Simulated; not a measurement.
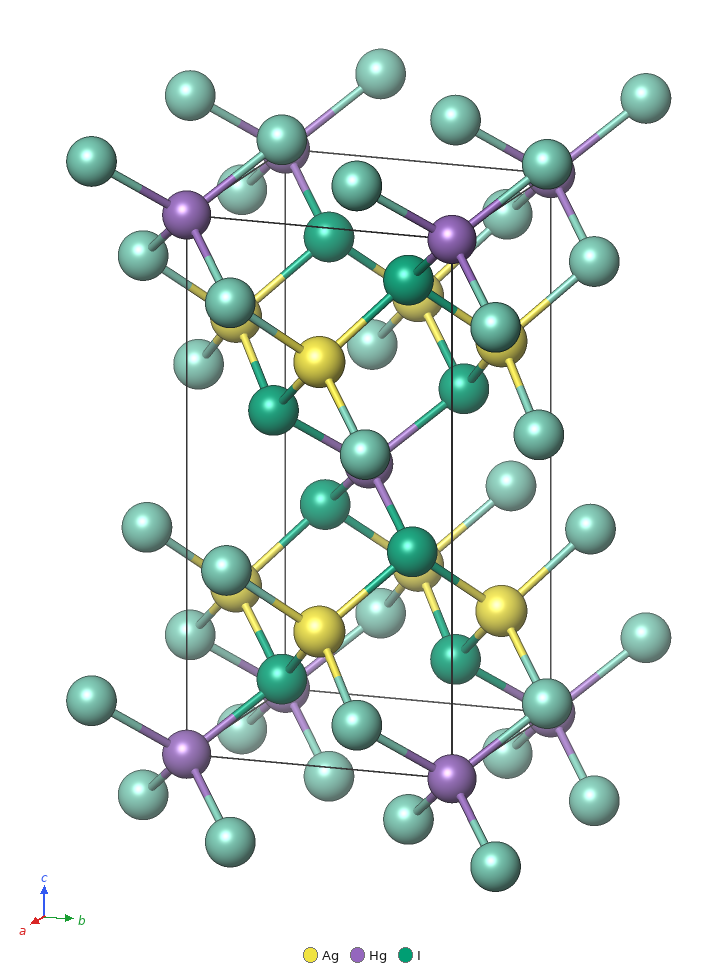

Structure drawing (ball-and-stick), viewed slightly off an axis. The parallelepiped is the conventional unit cell. Periodic images bonded to atoms of the box are shown as well, in fainter colours.

Ag2HgI4, space group I-42m (No. 121), a = 6.498 Å, b = 6.498 Å, c = 12.777 Å, α = 90.00°, β = 90.00°, γ = 90.00°. The structure comes from a structure listed in the Materials Project. Earlier steps of the study, as a rule a relaxation of our own, may have changed the cell and positions, so they can lie some per cent off the listed ones. An electronic-structure calculation with the program was run on it.

This one geometry was computed with an electronic-structure code (DFT, plane waves, PAW) at five levels of theory: r2SCAN, HSE06, PBE, PBE0 and PBE with spin-orbit coupling. It was relaxed beforehand with r2SCAN.

Q: How does the band gap change with the level of theory?

A: PBE with spin-orbit coupling: a gap of 0.99 eV, direct; PBE: a gap of 1.23 eV, direct; r2SCAN: a gap of 1.56 eV, direct; HSE06: a gap of 2.22 eV, direct; PBE0: a gap of 2.88 eV, direct.

Q: Collect the results in a table.

A:
| level | cutoff (eV) | k-mesh of the run's cell | gap (eV) | pressure (GPa) |
| --- | --- | --- | --- | --- |
| r2SCAN | 500 | 6×6×6 | 1.56 | 0.0 |
| HSE06 | 420 | 4×4×4 | 2.22 | 0.2 |
| PBE | 420 | 6×6×6 | 1.23 | 0.8 |
| PBE0 | 420 | 4×4×4 | 2.88 | 0.2 |
| PBE with spin-orbit coupling | 420 | 6×6×6 | 0.99 | 0.7 |

Gaps are taken on the k-mesh, the band path or extra points of each run.

Cost: 5 timed runs behind this (inputs of 7 atoms) needed 39 s to 7.2 min of wall time each (median 3.6 min), on 4 threads of Arm Neoverse V1. Of these: PBE band structure, 39 s; r2SCAN single point, 39 s; PBE0 single point, 7.2 min; HSE06 single point, 7.2 min. Launch command: `dft run input.yaml --threads 4 --pin off --max-ram 5529MiB --backend cpu --events-out ev --progress --plain --runs-dir out`. Each time covers all that its run computed. The hosts were shared, and the program was a development build.
